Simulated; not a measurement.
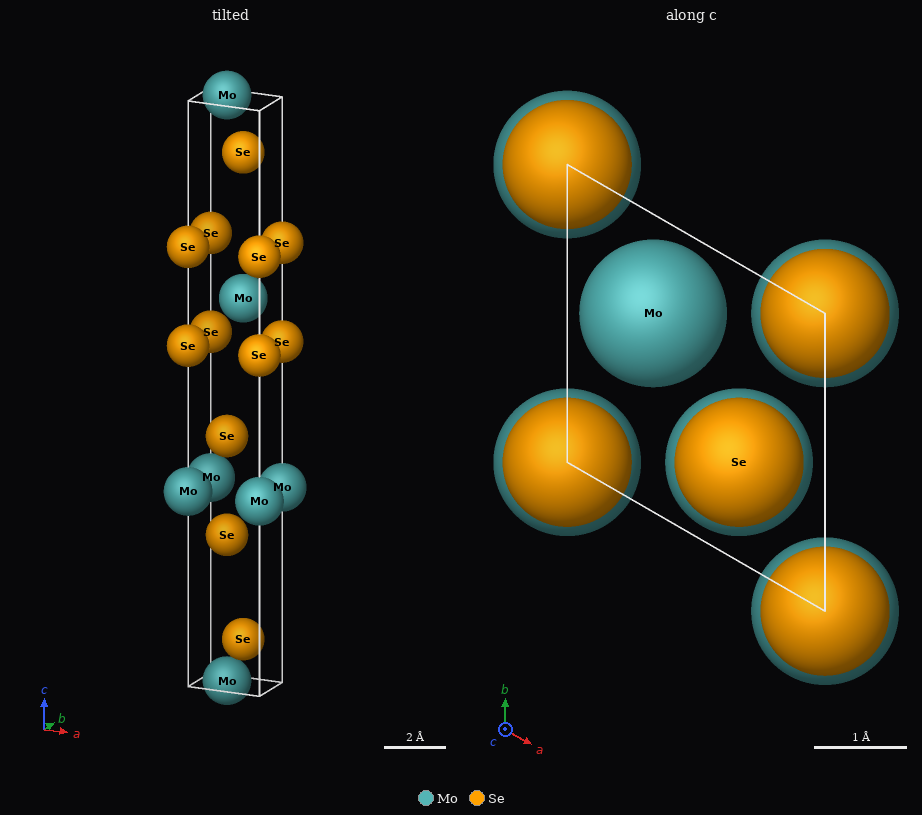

Spheres-only drawing of the structure, looking slightly off an axis and along the c axis. Lines trace the edges of the conventional unit cell.

Lattice: a = 3.27 Å, b = 3.27 Å, c = 19.71 Å, α = 90.00°, β = 90.00°, γ = 120.00°.

Read off the composition.

Answer. MoSe₂. The cell holds 3 Mo, 6 Se, counting shared atoms by their share.

Which crystal system and lattice type is this?

Answer. Rhombohedral (trigonal R) lattice; the crystal system is trigonal.

Which of the 230 space groups is it?

Answer. R3m (No. 160), with Mo on 3a, Se on 3a and Se on 3a.

Source of the structure: a structure listed in the Materials Project. Earlier steps of the study may have refined or changed the cell and positions. A calculation with the program used it as input.

The run behind this (3 atoms in its input, 2 SCF iterations) took 8 s of wall time on one thread (processor not recorded). The program was a development build.
